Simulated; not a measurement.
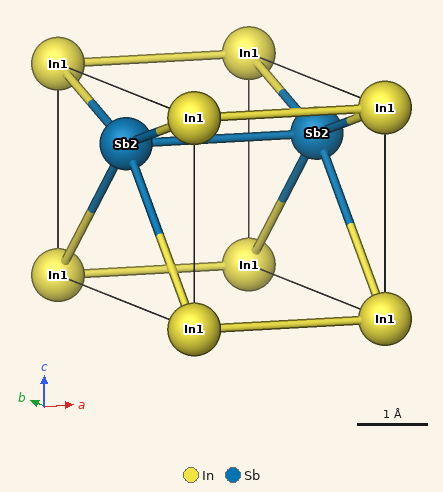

The structure as given in the input (ball-and-stick view of the cell of the calculation, seen slightly off an axis; atoms are numbered from 1 in the order of the input). An atom can appear more than once, as a periodic image.

# Two runs on InSb

System: InSb (Pmm2, 2 atoms in the cell).
Method of run 1: DFT, PBE, all-electron LAPW, scalar-relativistic, no spin polarisation.

The structure derives from an entry of the Crystallography Open Database. Text and figures count atoms from 1; the logs count them from 0 in places.

## The input, run 1
```yaml
crystal:
  lattice:
    - [2.919, 0.0, 0.0]
    - [0.0, 5.618, 0.0]
    - [0.0, 0.0, 3.066]
  atoms:
    - { symbol: In, position: [0.0, 0.0, 0.0] }
    - { symbol: Sb, position: [0.0, 0.5, 0.75] }
kpoints:
  mp_grid: { grid: [14, 7, 13] }
scf:
  occupations: { method: fermi_dirac, width: 0.08 }
hamiltonian:
  xc: pbe
  pseudopotentials: { kind: all_electron, lapw: { basis_error: 0.003 } }
output:
  forces: true
  stress: true
  eigenvalues: true
```

Launched with:
```bash
dft run input.yaml --threads 1 --pin off --max-ram 2048MiB --backend cpu --events-out ev --progress --plain --runs-dir out
```

Hardware: 1 thread of Arm Neoverse V2, 112 GiB of memory available, shared host.

## Output, shortened to warnings, some set-up lines, iterations and results (run 1)
```
Basis set: ecut = 206.2359209359237 eV, 353 PW (Γ), exchange–correlation at level 2
Symmetry: 4 space group operations
k-points: 224 of 1274 (time reversal used)
Initial density: superposition of atomic densities (chi_scale 0.1, normalization cell, long waves kept (reshape's long-wave potential 0.04 eV rms))
[...]
SCF iter   1: F=—  HF=-336413.824358 eV  |F-HF|=—  |Δ(HF+E_count)|=         —  Δρ=1.08e-2  dr2=4.72e-2  ethr=1.06e-4  ⟨swp⟩=3.0  Hψ=41398  notcnv=0
SCF iter   2: F=—  HF=-336413.796392 eV  |F-HF|=—  |Δ(HF+E_count)|=   2.80e-2  Δρ=7.13e-3  dr2=3.10e-2  ethr=1.06e-4  ⟨swp⟩=2.0  Hψ=17521  notcnv=0
SCF iter   3: F=—  HF=-336413.795452 eV  |F-HF|=—  |Δ(HF+E_count)|=   9.39e-4  Δρ=4.56e-3  dr2=1.42e-2  ethr=7.04e-5  ⟨swp⟩=2.0  Hψ=17472  notcnv=0
SCF iter   4: F=—  HF=-336413.796112 eV  |F-HF|=—  |Δ(HF+E_count)|=   6.60e-4  Δρ=1.45e-3  dr2=2.61e-3  ethr=3.22e-5  ⟨swp⟩=2.0  Hψ=17527  notcnv=0
SCF iter   5: F=—  HF=-336413.796027 eV  |F-HF|=—  |Δ(HF+E_count)|=   8.49e-5  Δρ=4.81e-4  dr2=1.74e-4  ethr=3.95e-7  ⟨swp⟩=2.0  Hψ=29900  notcnv=0
SCF iter   6: F=—  HF=-336413.795853 eV  |F-HF|=—  |Δ(HF+E_count)|=   1.74e-4  Δρ=2.89e-4  dr2=4.96e-5  ethr=3.95e-7  ⟨swp⟩=2.0  Hψ=17469  notcnv=0
SCF iter   7: F=—  HF=-336413.795874 eV  |F-HF|=—  |Δ(HF+E_count)|=   2.05e-5  Δρ=1.04e-4  dr2=7.71e-6  ethr=1.13e-7  ⟨swp⟩=3.0  Hψ=17871  notcnv=0
SCF iter   8: F=—  HF=-336413.795877 eV  |F-HF|=—  |Δ(HF+E_count)|=   3.05e-6  Δρ=2.08e-5  dr2=2.96e-7  ethr=1.75e-8  ⟨swp⟩=3.0  Hψ=18305  notcnv=0
SCF iter   9: F=-336413.795876 eV  HF=-336413.795877 eV  |F-HF|=8.66e-8  |Δ(HF+E_count)|=   8.32e-8  Δρ=7.95e-6  dr2=7.01e-8  ethr=6.73e-10  ⟨swp⟩=2.1  Hψ=17482  notcnv=0
SCF 1 converged in 9 iterations: F = -336413.795876 eV  dr2 = 7.01e-8
SCF converged after 9 iterations
Free energy (F): -336413.795876 eV
Harris-Foulkes:  -336413.795877 eV  (|F-HF|=8.66e-8)
Internal energy: -336413.772711 eV  (E = F + TS)
E sigma→0 (E₀):  -336413.784294 eV
Entropy (-TS):   -0.023166 eV (-11.583 meV/atom)
Fermi energy:    14.974164 eV
--- Per-component energies (eV) ---
  E_band       = -1366.502634
  E_kinetic    = 353866.732638
  E_xc         = -8998.579789
  E_electrostatic = -681281.925560  (all electrons and nuclei)
  E_smearing   = -0.023166  (= −TS)
  E_closure    = 0.000000  (closes the sum)
  E_atoms      = -336407.490643  (free atoms, spherical and without spin; not in F)
  Σ components = -336413.795876   (vs F -336413.795876, Δ=0.00e0)
  Basis errors (estimates in eV, not in F): energy 9.0e-4 per atom: plane waves 8.6e-4 (4.8e-4 summed), levels above the bands 2.1e-32, relativity 6.5e-8, radial functions 3.8e-5, core shells 3.8e-8; eigenvalues (radial functions only) 7.2e-6; not estimated: angular momenta, meshes, grids; target …
--- Forces (eV/Å), atoms counted from 1 ---
  atom   1  In     0.00000000     0.00000000     0.22026375
  atom   2  Sb     0.00000000     0.00000000    -0.22026351
  max |Σ_I F_I| component: 2.47e-7 eV/Å
--- Stress (GPa, compression-positive) ---
       10.714615       0.000000       0.000000
        0.000000      12.600573       0.000000
        0.000000       0.000000       6.471395
  P = ⅓ Tr σ = 9.9289 GPa (99.289 kbar)
```

The input of run 2 differs as follows (lines with − go, lines with + come):
```diff
-  occupations: { method: fermi_dirac, width: 0.08 }
+  occupations: { method: tetrahedron }
+  mixing: { algorithm: broyden, beta: 0.7, ndim: 4 }
+  dispersion: d3bj
```

How does run 2 compare with run 1?

The total energies belong to different models, so their difference says nothing on which is more stable or more accurate. The pressure goes from 9.93 to 6.85 GPa. The SCF takes 10 iterations against 9.

## Output, shortened to warnings, some set-up lines, iterations and results (run 2)
```
Warning: output.forces, output.stress, relax.cell or npt_langevin: where a Kohn–Sham band that disperses or a degenerate level is filled in part under the method tetrahedron, the forces or the stress that this run publishes need not agree with its energy (scf.occupations.method in the input reference, under Limitations); prefer a smearing scheme for the forces or the stress
Basis set: ecut = 206.2359209359237 eV, 353 PW (Γ), exchange–correlation at level 2
Symmetry: 4 space group operations
k-points: 224 of 1274 (time reversal used)
Initial density: superposition of atomic densities (chi_scale 0.1, normalization cell, long waves kept (reshape's long-wave potential 0.04 eV rms))
[...]
SCF iter   1: F=—  HF=-336414.729975 eV  |F-HF|=—  |Δ(HF+E_count)|=         —  Δρ=1.09e-2  dr2=4.93e-2  ethr=1.11e-4  ⟨swp⟩=3.0  Hψ=41341  notcnv=0
SCF iter   2: F=—  HF=-336414.710065 eV  |F-HF|=—  |Δ(HF+E_count)|=   1.99e-2  Δρ=5.94e-3  dr2=2.82e-2  ethr=1.11e-4  ⟨swp⟩=3.0  Hψ=19013  notcnv=0  κ⁻¹=1.0e0(r=1)
SCF iter   3: F=—  HF=-336414.700891 eV  |F-HF|=—  |Δ(HF+E_count)|=   9.17e-3  Δρ=4.09e-3  dr2=1.17e-2  ethr=6.41e-5  ⟨swp⟩=2.0  Hψ=18514  notcnv=0  κ⁻¹=6.6e-2(r=2)
SCF iter   4: F=—  HF=-336414.701271 eV  |F-HF|=—  |Δ(HF+E_count)|=   3.80e-4  Δρ=1.55e-3  dr2=2.81e-3  ethr=2.66e-5  ⟨swp⟩=2.1  Hψ=18524  notcnv=0  κ⁻¹=1.0e-2(r=3)
SCF iter   5: F=—  HF=-336414.701179 eV  |F-HF|=—  |Δ(HF+E_count)|=   9.18e-5  Δρ=5.28e-4  dr2=1.86e-4  ethr=4.23e-7  ⟨swp⟩=2.0  Hψ=32455  notcnv=0  κ⁻¹=4.5e-3(r=4)
SCF iter   6: F=—  HF=-336414.701127 eV  |F-HF|=—  |Δ(HF+E_count)|=   5.23e-5  Δρ=3.17e-4  dr2=6.00e-5  ethr=4.23e-7  ⟨swp⟩=2.0  Hψ=18510  notcnv=0  κ⁻¹=4.3e-3(r=4)
SCF iter   7: F=—  HF=-336414.701147 eV  |F-HF|=—  |Δ(HF+E_count)|=   1.97e-5  Δρ=1.56e-4  dr2=1.59e-5  ethr=1.36e-7  ⟨swp⟩=3.0  Hψ=18980  notcnv=0  κ⁻¹=3.9e-3(r=4)
SCF iter   8: F=—  HF=-336414.701151 eV  |F-HF|=—  |Δ(HF+E_count)|=   4.32e-6  Δρ=5.42e-5  dr2=2.37e-6  ethr=3.62e-8  ⟨swp⟩=3.0  Hψ=19663  notcnv=0  κ⁻¹=1.1e-3(r=4)
SCF iter   9: F=—  HF=-336414.701150 eV  |F-HF|=—  |Δ(HF+E_count)|=   7.56e-7  Δρ=2.06e-5  dr2=1.91e-7  ethr=5.38e-9  ⟨swp⟩=3.0  Hψ=20307  notcnv=0  κ⁻¹=1.7e-3(r=4)
SCF iter  10: F=-336414.701150 eV  HF=-336414.701150 eV  |F-HF|=4.19e-8  |Δ(HF+E_count)|=   1.86e-7  Δρ=1.05e-5  dr2=7.58e-8  ethr=4.34e-10  ⟨swp⟩=2.0  Hψ=18516  notcnv=0
SCF 1 converged in 10 iterations: F = -336414.701150 eV  dr2 = 7.58e-8
SCF converged after 10 iterations
Stability not checked: this state was not tested for a lower state beside it, because cold or Methfessel-Paxton smearing, or corrected tetrahedra, fill the levels in a way that the test cannot read (fill_not_monotonic; see scf.lower_state_search)
Free energy (F): -336414.701150 eV
Harris-Foulkes:  -336414.701150 eV  (|F-HF|=4.19e-8)
Internal energy: -336414.701143 eV  (E = F + TS)
E sigma→0 (E₀):  -336414.701150 eV
Entropy (-TS):   -0.000007 eV (-0.003 meV/atom)
Fermi energy:    14.953545 eV
--- Per-component energies (eV) ---
  E_band       = -1366.599333
  E_kinetic    = 353866.545759
  E_xc         = -8998.574026
  E_electrostatic = -681281.760510  (all electrons and nuclei)
  E_disp       = -0.912366  (pairwise vdW)
  E_smearing   = -0.000007  (= −TS)
  E_closure    = 0.000000  (closes the sum)
  E_atoms      = -336407.490643  (free atoms, spherical and without spin; not in F)
  Σ components = -336414.701150   (vs F -336414.701150, Δ=0.00e0)
  Basis errors (estimates in eV, not in F): energy 9.0e-4 per atom: plane waves 8.6e-4 (4.8e-4 summed), levels above the bands 0.0e0, relativity 6.5e-8, radial functions 4.1e-5, core shells 3.8e-8; eigenvalues (radial functions only) 7.2e-6; not estimated: angular momenta, meshes, grids; target …
--- Forces (eV/Å), atoms counted from 1 ---
  atom   1  In     0.00000000     0.00000000     0.22060574
  atom   2  Sb     0.00000000     0.00000000    -0.22061076
  max |Σ_I F_I| component: 5.02e-6 eV/Å
--- Stress (GPa, compression-positive) ---
        7.113634       0.000000       0.000000
        0.000000       9.813995       0.000000
        0.000000       0.000000       3.620735
  P = ⅓ Tr σ = 6.8495 GPa (68.495 kbar)
```

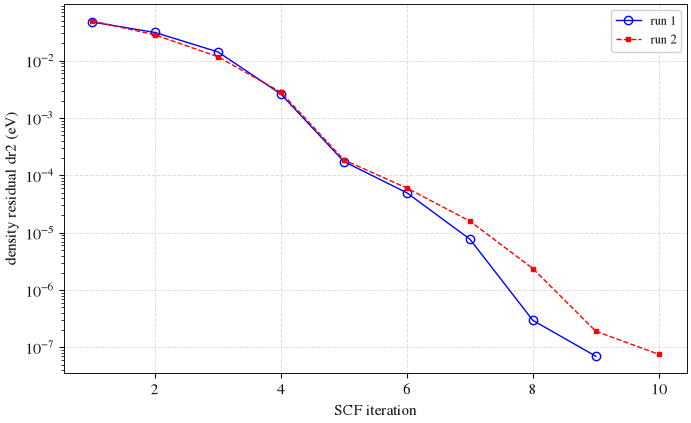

Convergence of the two runs: density residual dr2 against the SCF iteration. Run 1 takes 9 iterations in all, and run 2 takes 10.

## The two runs side by side

```tsv
quantity	run 1	run 2
outcome	converged	converged
free energy per atom (eV)	−168206.8979	−168207.3506
energy per atom, smearing taken to zero (eV)	−168206.8921	−168207.3506
pressure (GPa)	9.93	6.85
largest force (eV/Å)	0.220	0.221
SCF iterations	9	10
irreducible k-points	224	224
plane waves at Γ	353	353
wall time (shared host)	95 s	86 s
```

For run 2: Warnings: forces and stress from tetrahedron occupations may miss the slope of the energy.
